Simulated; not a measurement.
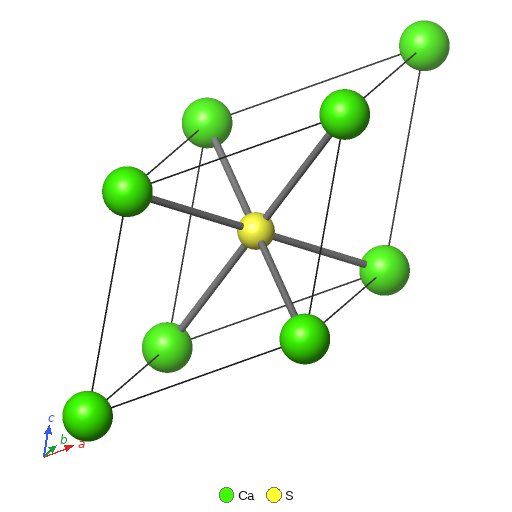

System: substitution (removed Ca, added Be) in CaS. The picture shows the cell.

The given structure:
```
CELL_PARAMETERS angstrom
0.00000 2.85590 2.85590
2.85590 0.00000 2.85590
2.85590 2.85590 0.00000
ATOMIC_POSITIONS crystal
Ca 0.00000 0.00000 0.00000
S 0.50000 0.50000 0.50000
```

Computed with an electronic-structure code: charge states of a point defect in a periodic supercell, each relaxed, energies over the elements' standard states with the Fermi level at the host's valence band top, point-charge and potential alignment terms added, no band filling term, levels over that top; plane waves with PAW datasets; energies extrapolated to zero smearing. Level: PBE, allowed.

- host atoms in supercell: 32
- wave cutoff: 420 eV
- k mesh: 2×2×2
- occupations: Gaussian
- smearing width: 0.01 eV
- k shift: (0.5, 0.5, 0.5) (mesh steps)
- start displacement: 0 Å
- defect kind: substitution
- removed element: Ca
- added element: Be
- defect place: (0, 0, 0) (fraction of the host cell vector)
- host gap: 2.382 eV
- static dielectric xx yy zz: (12.17, 12.17, 12.17)

Describe the result: the formation energy of each charge state against the Fermi level.

Of the charges run, 0 is the lowest at every Fermi level in the gap, so no transition level between them lies inside it. Of the charges run, the lowest is 0 at the valence band top, 0 at mid-gap and 0 at the conduction band bottom, 2.38 eV higher. With the Fermi level at mid-gap the formation energy is 5.0 eV against the elements' standard states.

```
charge  formation energy with the Fermi level at the valence band top (eV)
    +1                                                                5.09
     0                                                                4.98
    -1                                                                7.88
```

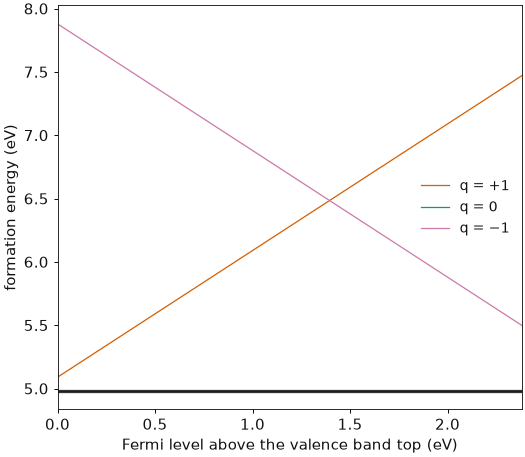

The thick line follows the lowest charge state; the axis spans the host's computed gap.

Keep in mind: charged cell in a neutralising background; coarse k mesh; fractional moment from partly filled bands; narrow smearing for a metal; potential alignment in doubt; small supercell; symmetry that the supercell leaves at the site kept.

Wall times with 32 atoms in the input: PBE single point, 1.7 s on 4 threads of AMD EPYC 9R45 (Zen 5); PBE relaxation (3 runs), 26 to 52 s each on 4 threads (processor not recorded). Launch command: `dft run input.yaml --threads 4 --pin off --max-ram 6144MiB --backend cpu --events-out ev --progress --plain --runs-dir out`. This isn't a like-for-like benchmark. Some machines were shared, so the times are rough. The program was a development build.
